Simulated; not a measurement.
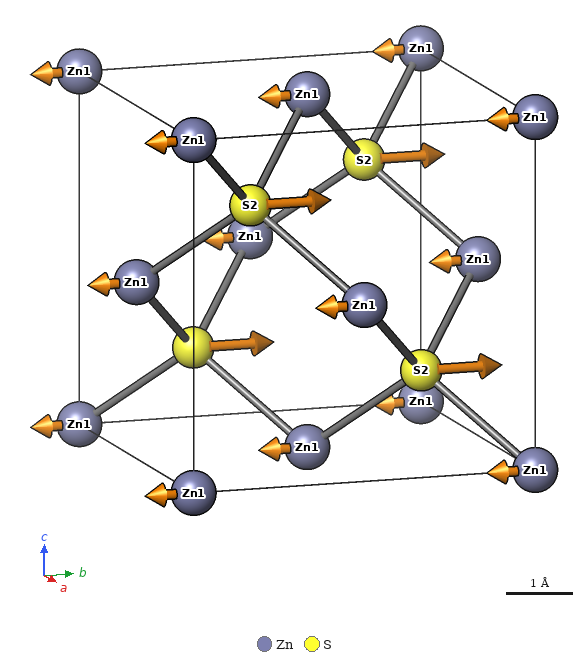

The lowest optical mode of crystalline ZnS relaxed at −3 GPa, space group F-43m (No. 216), at the zone centre. The orange arrows give the relative displacements of the atoms. A ball-and-stick model of the conventional cell (4 times the calculation's cell), seen slightly off an axis. Lengths and directions refer to the drawn axes.

Method: DFT PBE, scalar-relativistic, plane waves, PAW.

The input:
```yaml
crystal:
  lattice:
    - [0.0, 2.7657317419, 2.7657317419]
    - [2.7657317419, 0.0, 2.7657317419]
    - [2.7657317419, 2.7657317419, 0.0]
  atoms:
    - { symbol: Zn, position: [0.0, 0.0, 0.0] }
    - { symbol: S, position: [0.75, 0.75, 0.75] }
basis:
  ecutwfc: 420
kpoints:
  mp_grid: { grid: [10, 10, 10] }
hamiltonian:
  xc: pbe
scf:
  occupations: { method: fixed }
output:
  eigenvalues: true
phonons:
  method: dfpt
  dielectric: true
  rigid_motions: translations
  eigenvectors: true
```

Run as
```bash
dft run input.yaml --threads 1 --pin off --max-ram 3072MiB --backend cpu --events-out ev --progress --plain --runs-dir out
```

Frequencies are those without the non-analytic (LO–TO) term.

**Is the structure stable against all modes at this point?**

Yes: this softest mode has a real frequency, and so have all others here. That speaks for this wave vector alone: the rest of the zone isn't judged here. This is the T₂ mode (triply degenerate; one member of the set is drawn) at 7.13 THz, the only optical level, infrared- and Raman-active by symmetry. The S sublattice moves against the Zn sublattice, along b; the kinetic energy is shared as S 67 %, Zn 33 %. Its infrared intensity is 14 (D/Å)²/amu for the set. The value is the transverse one; the longitudinal partner lies at 310 cm⁻¹.

Cost: the PBE phonon run behind this took 81 s on one thread of Arm Neoverse V1, with a peak memory of 0.64 GiB. The host was shared with other jobs. The program was a development build.
